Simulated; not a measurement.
System: NbRu3.

Input file:

```
crystal:
  lattice:
    - [2.7750604702, 0.0, 0.0]
    - [-1.3875302351, 2.4032728643, 0.0]
    - [0.0, 0.0, 9.013267]
  atoms:
    - { symbol: Ru, position: [0.3333333333, 0.6666666667, 0.235094] }
    - { symbol: Ru, position: [0.3333333333, 0.6666666667, 0.764906] }
    - { symbol: Ru, position: [0.0, 0.0, 0.0] }
    - { symbol: Nb, position: [0.0, 0.0, 0.5] }
hamiltonian:
  xc: pbesol
  pseudopotentials: { kind: paw, source: dft }
kpoints:
  mp_grid: { grid: [11, 11, 3] }
scf:
  occupations: { method: fermi_dirac, width: 0.05 }
output:
  forces: true
  stress: true
  eigenvalues: true
  write_density: true
  write_potential: true
  elf: true
  volumetric_format: npy
```

Command:

```sh
dft run input.yaml --threads 2 --pin off --max-ram 5632MiB --backend cpu --events-out ev --progress --plain --runs-dir out
```

Below, planes, directions and counts refer to the conventional cell (a = 2.78 Å, b = 2.78 Å, c = 9.01 Å, α = 90.00°, β = 90.00°, γ = 120.00°).

Space group P-6m2; a cell that goes back to a database of computed crystals (as listed there, or changed since), not necessarily the ambient phase; computed pressure about −12 GPa in this cell.

These are results of Kohn-Sham DFT of a periodic cell, PBEsol, built-in PAW earlier set, not measurements.

Q: Predict the valence pseudo-density and electron localisation function between the atoms.

A: Nb–Nb (2.78 Å): ρ is about 0.34 e/Å³ halfway; the ELF is about 0.25 at the midpoint: no localised pair shows between them.
Ru–Ru (2.78 Å): ρ is about 0.35 e/Å³ halfway; the ELF is about 0.30 at the midpoint (no shared electron pair shows on this line).

Q: Does the calculation give a band gap?

A: It is metallic or semimetallic at this level of theory: no gap opens.

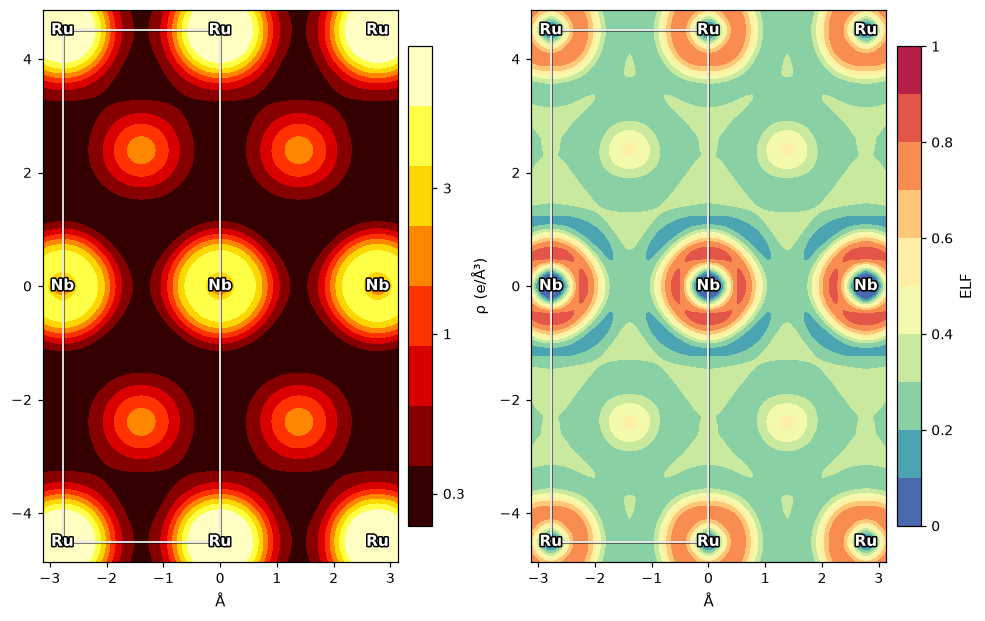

Computed valence pseudo-density and electron localisation function on the (010) plane of the conventional cell, in this order. Atoms just off the plane (Ru, 0.8 Å away) can leave unmarked features too.

The density is the valence pseudo-density of a PAW calculation; it isn't the true density close to the nuclei.

The PBEsol single point behind this (4 atoms in its input) took 9 s (wall time) on 2 threads of Arm Neoverse V2, with a peak memory of 0.45 GiB. The host was shared, and the program was a development build.
